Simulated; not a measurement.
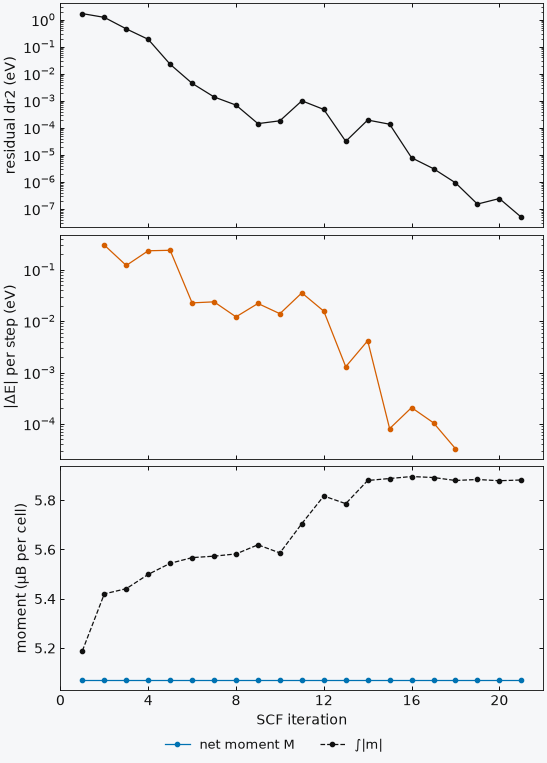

Plot: SCF iterations of a calculation: density residual dr2, step-to-step change of the Harris–Foulkes energy, magnetic moments. The run: Mn₃Si (Fm-3m, 4 atoms in the cell), by DFT, r2SCAN, PAW, plane waves, scalar-relativistic; cutoff 500 eV, 7×7×7 k-mesh, Fermi–Dirac smearing of 0.1 eV, collinear spins. Setting under test: total moment fixed at 5.07 muB. Energy differences below 3 × 10⁻⁶ eV aren't drawn. dr2 is the charge part; the magnetisation has a residual of its own.

The run converged; it took 21 iterations. The residual falls unevenly and jumps up by a factor of two or more twice on the way down. The residual starts near 2 and ends near 5 × 10⁻⁸ eV. The net moment stays at 5.1 μB per cell. ∫|m| ends at 5.9 μB.

Time and hardware: the run behind this (4 atoms in its input) needed 8.9 s of wall time on 2 threads (processor not recorded). The program was a development build.
